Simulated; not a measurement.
Consider C (slab).

Input

```
crystal:
  lattice:
    - [2.4589175856, 0.0, 0.0]
    - [0.0, 11.2248623703, 0.0]
    - [0.0, 0.0, 26.9701380581]
  atoms:
    - { symbol: C, position: [0.5, 0.816417547, 0.2780853396] }
    - { symbol: C, position: [0.5, 0.1355951993, 0.295022249] }
    - { symbol: C, position: [0.0, 0.1276281133, 0.321131586] }
    - { symbol: C, position: [0.5, 0.8003910061, 0.3302991122] }
    - { symbol: C, position: [0.0, 0.7924239201, 0.3564084492] }
    - { symbol: C, position: [0.0, 0.1116015725, 0.3733453587] }
    - { symbol: C, position: [0.5, 0.1036344864, 0.3994546957] }
    - { symbol: C, position: [0.0, 0.7763973793, 0.4086222218] }
    - { symbol: C, position: [0.5, 0.7684302932, 0.4347315589] }
    - { symbol: C, position: [0.5, 0.0876079456, 0.4516684683] }
    - { symbol: C, position: [0.0, 0.0796408596, 0.4777778053] }
    - { symbol: C, position: [0.5, 0.7524037524, 0.4869453315] }
    - { symbol: C, position: [0.0, 0.7444366664, 0.5130546685] }
    - { symbol: C, position: [0.0, 0.0636143187, 0.529991578] }
    - { symbol: C, position: [0.5, 0.0556472327, 0.556100915] }
    - { symbol: C, position: [0.0, 0.7284101255, 0.5652684411] }
    - { symbol: C, position: [0.5, 0.7204430395, 0.5913777782] }
    - { symbol: C, position: [0.5, 0.0396206919, 0.6083146876] }
    - { symbol: C, position: [0.0, 0.0316536058, 0.6344240246] }
    - { symbol: C, position: [0.5, 0.7044164987, 0.6435915508] }
    - { symbol: C, position: [0.0, 0.6964494126, 0.6697008878] }
    - { symbol: C, position: [0.0, 0.015627065, 0.6866377973] }
    - { symbol: C, position: [0.5, 0.007659979, 0.7127471343] }
    - { symbol: C, position: [0.0, 0.6804228718, 0.7219146604] }
basis:
  ecutwfc: 420
kpoints:
  mp_grid: { grid: [14, 3, 1] }
hamiltonian:
  xc: pbesol
scf:
  occupations: { method: gaussian, width: 0.1 }
output:
  forces: true
  eigenvalues: true
  write_density: true
  write_potential: true
  elf: true
  volumetric_format: npy
relax:
  adjacent_minimum: "off"
  f_tol: 0.02
  max_steps: 60
efield:
  axis: 3
  dipole_correction: true
  ramp_width: 0.04
```

Launched as:

```sh
dft run input.yaml --threads 2 --pin off --max-ram 5120MiB --backend cpu --events-out ev --progress --plain --runs-dir out
```

The fields are those of the run's last geometry, not of the input's.

Level of theory: DFT PBEsol, scalar-relativistic, plane waves, PAW.

What can the converged valence pseudo-density and electron localisation function tell about the bonding?

C–C (1.42 Å): the density is about 2 e/Å³ at the midpoint; the ELF peaks at about 0.95 between the atoms.

Does the calculation make it a metal, or give it a gap?

It has no gap at the Fermi level at this level of theory.

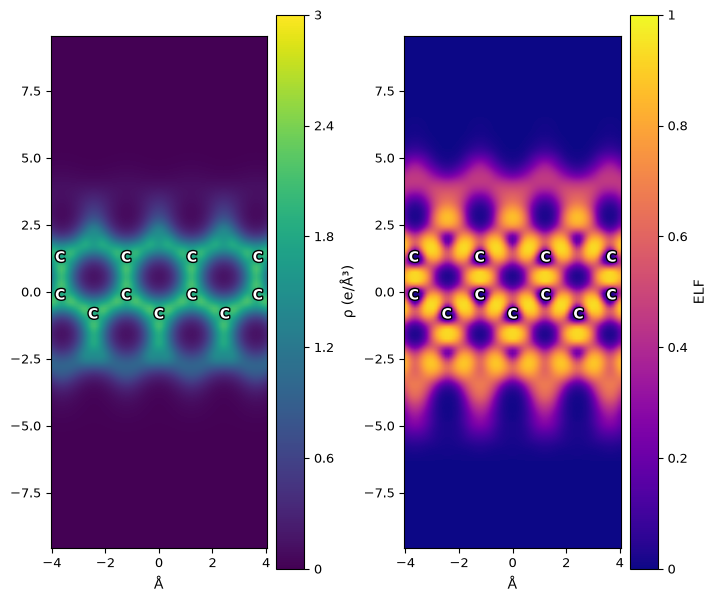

Computed valence pseudo-density and electron localisation function on the (010) plane of the calculation cell, a cut from vacuum to vacuum, in this order. Atoms just off the plane (C, 0.3 Å away) can leave unmarked features too.

Cost: the PBEsol relaxation behind this (24 atoms in its input) took 21 min (wall time) on 2 threads of Intel Xeon Platinum 8488C (Sapphire Rapids), with a peak memory of 1.4 GiB. The host was shared with other jobs. The program was a development build.
